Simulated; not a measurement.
The cell of KTaO3 (Pm-3m). The cell is taken from a calculation's input that goes back to an entry of the Crystallography Open Database (an earlier step may have relaxed or displaced it).

```
K Ta O
1.0
     3.98830    0.00000    0.00000
     0.00000    3.98830    0.00000
     0.00000    0.00000    3.98830
K Ta O
1 1 3
Direct
  0.50000 0.50000 0.50000
  0.00000 0.00000 0.00000
  0.50000 0.00000 0.00000
  0.00000 0.50000 0.00000
  0.00000 0.00000 0.50000
```

Bond valence s = exp((R0 − d)/b), R0 fitted to published crystal structures with b = 0.37 Å, summed over all anions within 5 Å; R0 in Å: K+–O 2.088; Ta5+–O 1.909.

**Calculate the bond-valence sums (anions within 5 Å).**

```tsv
site	x, y, z	formal valence	bond-valence sum	difference
K1	0.500, 0.500, 0.500	+1	1.67	0.67
Ta1	0.000, 0.000, 0.000	+5	4.79	-0.21
O1	0.500, 0.000, 0.000	−2	2.15	0.15
```

The global instability index (root mean square of the differences over all atoms) is 0.34 v.u.: above 0.2, which by the usual rule of thumb marks a strained structure, or a parameter that doesn't suit the bond. The cell was not relaxed for this table, and a volume that is off by a few per cent shifts all sums together.

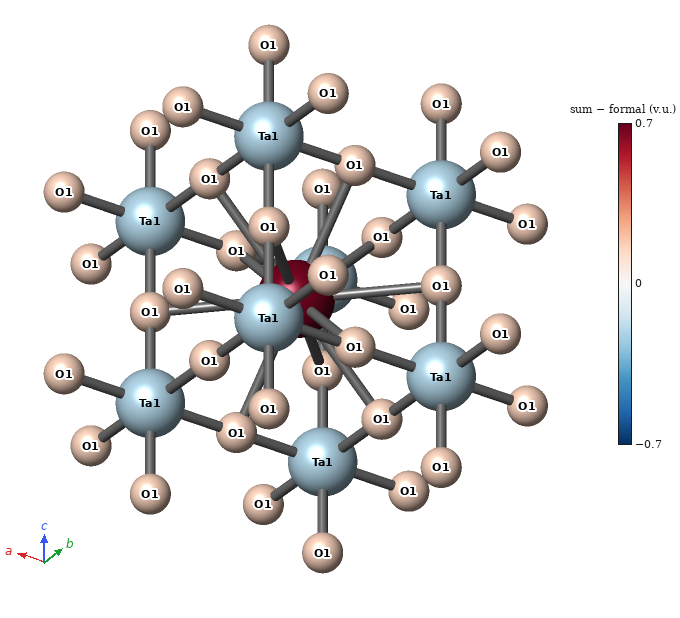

Atoms coloured by sum less the size of the formal valence, view from a free direction.

The PBEsol single point behind this (5 atoms in its input) took 3.8 s on one thread (processor not recorded). The program was a development build.
